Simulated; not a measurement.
The structure in question:

```
Sb
1.0
     3.16000    0.00000    0.00000
     0.00000    3.16000    0.00000
     0.00000    0.00000    3.16000
Sb
1
Direct
  0.00000 0.00000 0.00000
```

### Interpret the file: composition, symmetry and coordination.

The element is antimony. It is primitive cubic, space group Pm-3m (No. 221). The arrangement is known as simple cubic (α-Po type). The cell holds one atom. The coordination shell of Sb holds six Sb in an octahedral arrangement at 3.16 Å. The bonds build a three-dimensional framework.

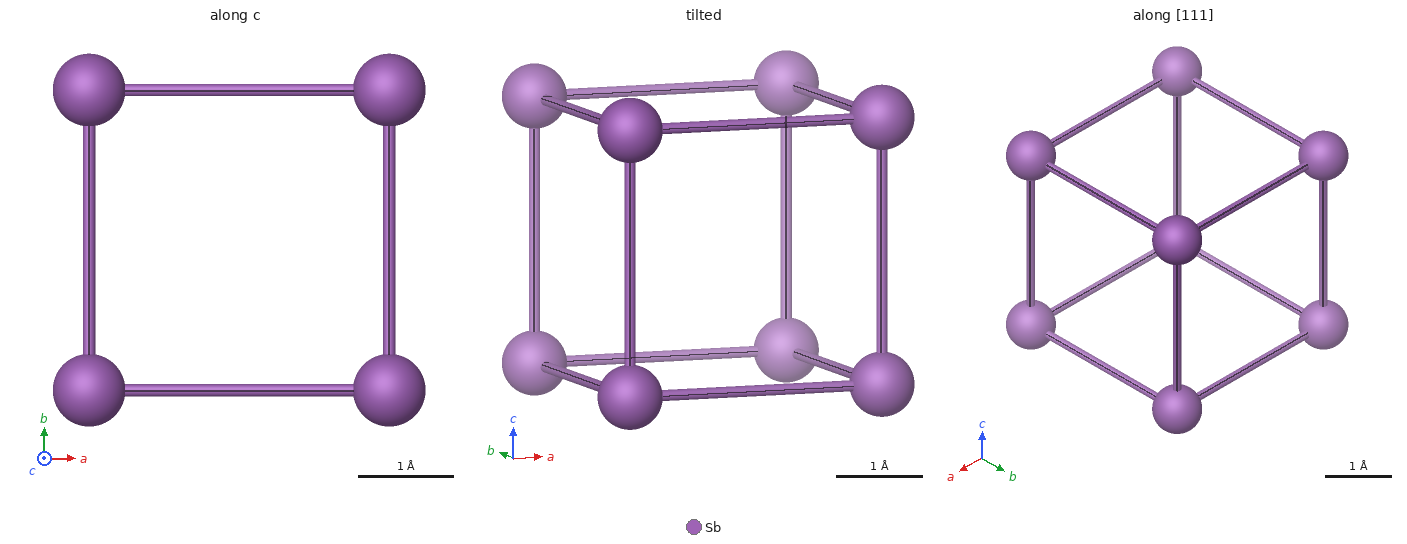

Ball-and-stick representation of a periodic structure, projected along the c axis, slightly off an axis and along [111]. The frame is the conventional unit cell; atoms at its boundary are shown with their periodic copies. Colours: antimony purple.

The structure comes from a structure as deposited in the Crystallography Open Database. Earlier steps of the study may have refined or changed the cell and positions. The program was used for an electronic-structure calculation on it.

Run time: a run of the calculation behind this took 3.2 s of wall time on one thread of Intel Xeon 6975P-C (Granite Rapids), with a peak memory of 0.36 GiB. Command: `dft run input.yaml --threads 1 --pin off --max-ram 3072MiB --backend cpu --events-out ev --progress --plain --runs-dir out`. The host was shared, and the program was a development build.
